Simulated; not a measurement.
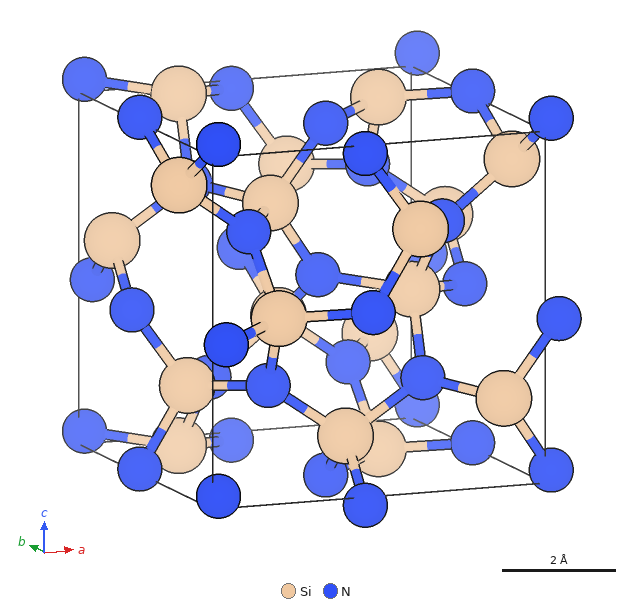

An orthographic ball-and-stick view of the structure, slightly off an axis. Thin lines show the conventional unit cell, with boundary atoms drawn in all their periodic places.

Si₃N₄, space group I-43d (No. 220), a = 6.39 Å, b = 6.39 Å, c = 6.39 Å, α = 90.00°, β = 90.00°, γ = 90.00°.

Setup: DFT PBEsol, scalar-relativistic, plane waves, PAW; an energy cutoff of 420 eV, k-points about 0.23 Å⁻¹ apart, Gaussian smearing of 0.02 eV, no spin polarisation.

Classify it as metallic or gapped, with the value.

An insulator at this level, with a gap of 4.04 eV on the k-mesh (the true edges may lie between mesh points, so the gap can be somewhat smaller).

The model was built from a structure as deposited in the Crystallography Open Database. The cell was then strained or its atoms displaced on purpose. The atoms were relaxed in a fixed cell with the program, DFT PBEsol, scalar-relativistic, plane waves, PAW.

At this level of theory the run's own cell isn't at rest (compressed, at 8 GPa), so its distances can differ from those at equilibrium, the more so the softer the solid.

Cost: the PBEsol relaxation behind this (14 atoms in its input) took 7.2 s (wall time) on 4 threads of virtual AMD Turin (Zen 5), with a peak memory of 0.52 GiB. The command was `dft run input.yaml --threads 4 --pin off --max-ram 10240MiB --backend cpu --events-out ev --progress --plain --runs-dir out`. The host was shared, so the time is rough. The program was a development build.
